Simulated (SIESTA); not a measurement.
The SIESTA input:

```
SystemName                      MoSe2
SystemLabel                     MoSe2
NumberOfSpecies                 2
NumberOfAtoms                   3
%block ChemicalSpeciesLabel
  1  42 Mo
  2  34 Se
%endblock ChemicalSpeciesLabel

LatticeConstant                 1.0 Ang
%block LatticeVectors
     1.6600684646     0.9584409749     6.8597863850
    -1.6600684646     0.9584409749     6.8597863850
     0.0000000000    -1.9168819498     6.8597863850
%endblock LatticeVectors
AtomicCoordinatesFormat         Fractional
%block AtomicCoordinatesAndAtomicSpecies
     0.6667599600     0.6667599600     0.6667599600  1  Mo
     0.2530624500     0.2530624500     0.2530624500  2  Se
     0.4138445900     0.4138445900     0.4138445900  2  Se
%endblock AtomicCoordinatesAndAtomicSpecies

%block kgrid.MonkhorstPack
    9   0   0  0.0
    0   9   0  0.0
    0   0   9  0.0
%endblock kgrid.MonkhorstPack
XC.Functional                   LDA
XC.Authors                      PW92
PAO.BasisSize                   DZP
PAO.EnergyShift                 0.003 Ry
Mesh.Cutoff                     800 Ry
OccupationFunction              FD
ElectronicTemperature           0.05 eV
MaxSCFIterations                120
SCF.MustConverge                false
SCF.Mixer.Method                Pulay
SCF.Mixer.Weight                0.25
SCF.Mixer.History               8
SCF.DM.Tolerance                5.0e-05
SCF.H.Tolerance                 1.0e-03 eV
WriteForces                     true
Charge.Mulliken                 end
BandLinesScale                  ReciprocalLatticeVectors
%block BandLines
    1    0.000000   0.000000   0.000000  \Gamma
   13    0.500000   0.000000   0.000000  L
    8    0.500000   0.179681  -0.179681  B1
    1    0.820319   0.500000   0.179681  B
   14    0.500000   0.500000   0.500000  Z
    5    0.000000   0.000000   0.000000  \Gamma
   15    0.339840   0.000000  -0.339840  X
    1    0.660160   0.339840   0.000000  Q
    7    0.500000   0.500000   0.000000  F
    2    0.660160   0.660160   0.179681  P1
   13    0.500000   0.500000   0.500000  Z
    1    0.500000   0.000000   0.000000  L
    4    0.820319   0.339840   0.339840  P
%endblock BandLines
%block PAO.Basis
  Mo 5
  n=4 0 2
    3.234 0.000
  n=5 0 2
    8.826 0.000
  n=4 1 2
    3.729 0.000
  n=5 1 1
    8.826
  n=4 2 2
    6.749 0.000
  Se 4
  n=4 0 2
    5.129 0.000
  n=4 1 2
    6.695 0.000
  n=3 2 2
    2.657 0.000
  n=4 2 1
    6.695
%endblock PAO.Basis
```

System: MoSe₂, space group R3m (No. 160), 3 atoms in the primitive cell.

Method: LDA, PseudoDojo 0.4 standard (LDA files), no spin polarisation, no spin-orbit coupling, 9×9×9 k mesh, Fermi-Dirac smearing of 0.05 eV (SIESTA 5.4.2).

Predict the main features of the band structure. The path is Γ–L–B1|B–Z–Γ–X|Q–F–P1–Z|L–P.

The material is gapped. The gap along this path is 1.10 eV and indirect, from the valence-band top at Z to the conduction-band bottom at X; the smallest direct gap is 1.43 eV, at X. The top valence level at Z is a single band, not degenerate (spin aside). The top valence band spans 1.3 eV and the lowest conduction band 1.6 eV. The direct gaps are 2.70 eV at Z, 2.44 eV at P1 and 3.45 eV at Γ.

The basis of atomic orbitals isn't converged, which shifts gaps and empty levels. Spin-orbit coupling is left out, which matters for Mo and Se. LDA, GGA and most meta-GGA functionals understate gaps. In reduced coordinates of the cell that was run, L is (0.5, 0, 0), B1 is (0.5, 0.18, −0.18), B is (0.82, 0.5, 0.18), Z is (0.5, 0.5, 0.5), X is (0.34, 0, −0.34), Q is (0.66, 0.34, 0), F is (0.5, 0.5, 0), P1 is (0.66, 0.66, 0.18) and P is (0.82, 0.34, 0.34).

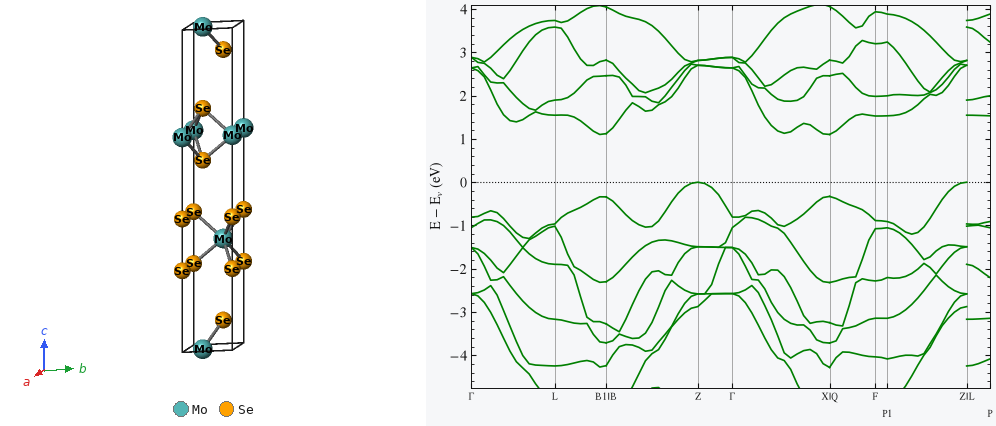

Band structure, beside the structure. Energies are counted from the top of the valence band.

Time and hardware: the LDA band structure behind this (3 atoms in its input) needed 5.8 min on one thread of Arm Neoverse V1. The command was `siesta < MoSe2.fdf > MoSe2.out 2>&1`. The host was shared with other jobs.
